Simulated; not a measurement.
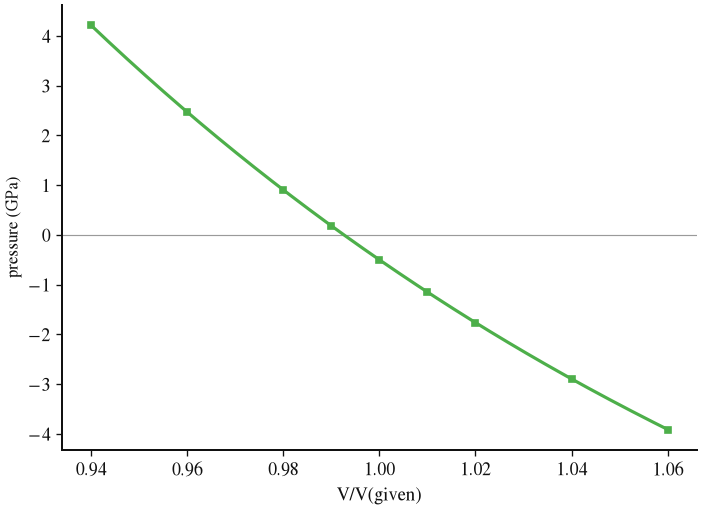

The picture above shows the pressure against V/V(given) for YTe, space group Fm-3m (No. 225).

Starting cell:
```xyz
2
Lattice="0.0000 3.0475 3.0475 3.0475 0.0000 3.0475 3.0475 3.0475 0.0000" Properties=species:S:1:pos:R:3 pbc="T T T"
Y     0.0000    0.0000    0.0000
Te    3.0475    3.0475    3.0475
```

How it was computed, with an electronic-structure code: periodic Kohn-Sham DFT of a crystal at fixed atoms, scaled to the stated factor times the given cell; pressure positive in compression. Level: PBEsol.

method all-electron PAW; relativity scalar; k mesh 12×12×12; occupations Fermi–Dirac; smearing width 0.05 eV; nucleus Gaussian.

V(given) is 28.30 Å³/atom.

> What does the pressure do across the range?

It falls from 4.217 GPa at V/V(given) 0.94 to −3.916 GPa at 1.06, and changes sign near 0.99.

> What does the calculation give for the volume at zero pressure from a fit of the pressures?

28.1 Å³/atom.

Limits of the calculation: no spin-orbit coupling on heavy atoms.

The computed values:

```json
{"V/V(given)": "0.94", "pressure (GPa)": "4.217"}
{"V/V(given)": "0.96", "pressure (GPa)": "2.472"}
{"V/V(given)": "0.98", "pressure (GPa)": "0.905"}
{"V/V(given)": "0.99", "pressure (GPa)": "0.182"}
{"V/V(given)": "1.00", "pressure (GPa)": "-0.502"}
{"V/V(given)": "1.01", "pressure (GPa)": "-1.151"}
{"V/V(given)": "1.02", "pressure (GPa)": "-1.766"}
{"V/V(given)": "1.04", "pressure (GPa)": "-2.899"}
{"V/V(given)": "1.06", "pressure (GPa)": "-3.916"}
```

Time and hardware: 9 timed runs behind this (inputs of 2 atoms) needed 9.3 to 16 s of wall time each (median 11 s), on one thread of Intel Xeon Platinum 8488C (Sapphire Rapids). Launch command: `dft run input.yaml --threads 1 --pin off --max-ram 3072MiB --backend cpu --events-out ev --progress --plain --runs-dir out`. The hosts were shared with other jobs. The program was a development build.
